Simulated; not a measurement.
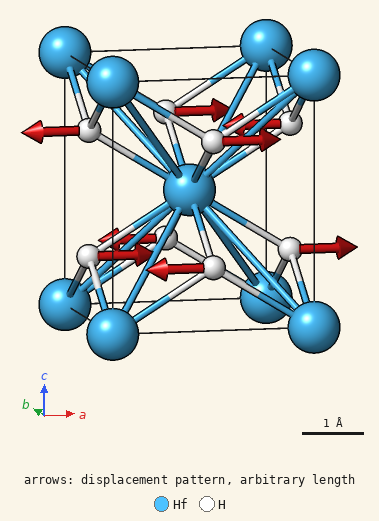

One vibrational mode of crystalline HfH2 at the zone centre. The red arrows are the displacements of the atoms (eigenvector over the root of the mass), of arbitrary overall length and sign. Style: ball-and-stick. Shown: the conventional cell (2 times the calculation's cell), slightly off an axis. Lengths and directions refer to the drawn axes.

Computed with DFT LDA, scalar-relativistic, plane waves, PAW. (plane-wave cutoff 420 eV; k-point mesh 18 × 18 × 18; occupations fermi dirac; smearing width 0.15 eV; no spin polarisation)

The frequencies depend somewhat on the k-mesh and the smearing.

> Give the symmetry, activity and frequency of this mode.

This is the E_g mode (doubly degenerate; one member of the set is drawn) at 158.6 meV, optical level 3 of 4, counted from below, Raman-active by symmetry. The Hf atoms stay at rest; atoms of one kind move against one another, with no net shift of their sublattice; it stretches short H–Hf bonds (2.02 Å).

Timing: a run of the LDA phonon calculation behind this needed 3.2 min of wall time on one thread of Arm Neoverse V1, with a peak memory of 1.4 GiB. The command was `dft run input.yaml --threads 1 --pin off --max-ram 3072MiB --backend cpu --events-out ev --progress --plain --runs-dir out`. The host was shared, and the program was a development build.
